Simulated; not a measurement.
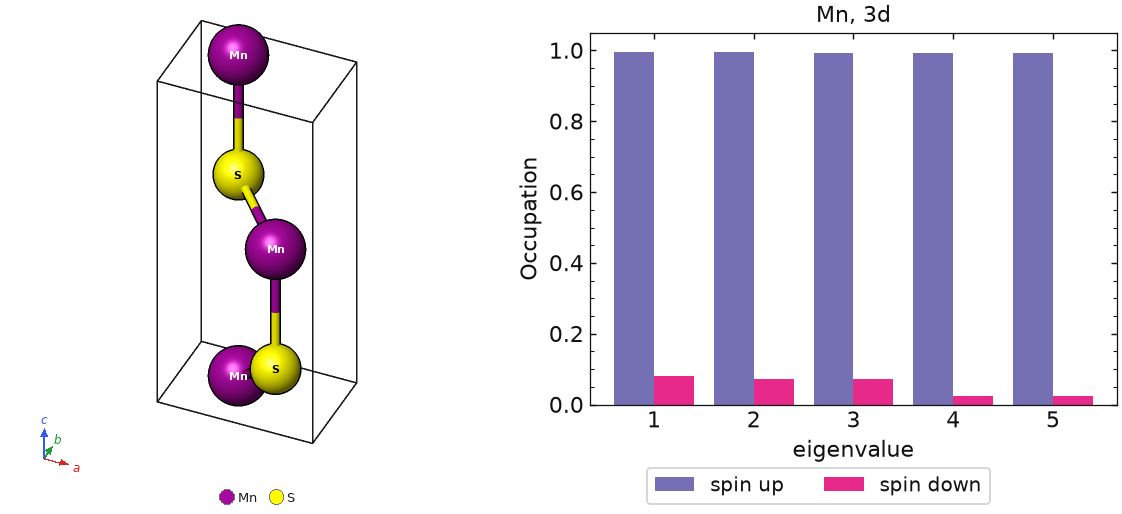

Eigenvalues of the local occupation matrix of the d shell (Löwdin-orthogonalised atomic projectors). The structure is drawn too. System: MnS, space group P6_3mc (No. 186), 4 atoms in the cell, MnS type. Level of theory: DFT PBE+U, scalar-relativistic, plane waves, PAW, Ueff = 4 eV on Mn d, spin-polarised, 6×6×3 k mesh, Gaussian smearing of 0.05 eV.

Counting eigenvalues over 0.6 as filled, Mn has 5 filled d states (d⁵), 5 up and 0 down, high spin; the eigenvalues sum to 5.2. The small eigenvalues come from mixing with neighbours' orbitals.

The run may have settled in a state above the lowest, so this need not be the ground state. Start of the run: ferromagnetic start, free, default search. Such runs often end in metastable states, so this need not be the lowest one. The atoms aren't at rest in this cell (largest force 0.3 eV/Å), so the relaxed material can differ. The cell is at 7 GPa in this functional.

Cost: the run behind this (4 atoms in its input) needed 12 s on 2 threads of Arm Neoverse N1, with a peak memory of 0.38 GiB. The host was shared with other jobs. The program was a development build.
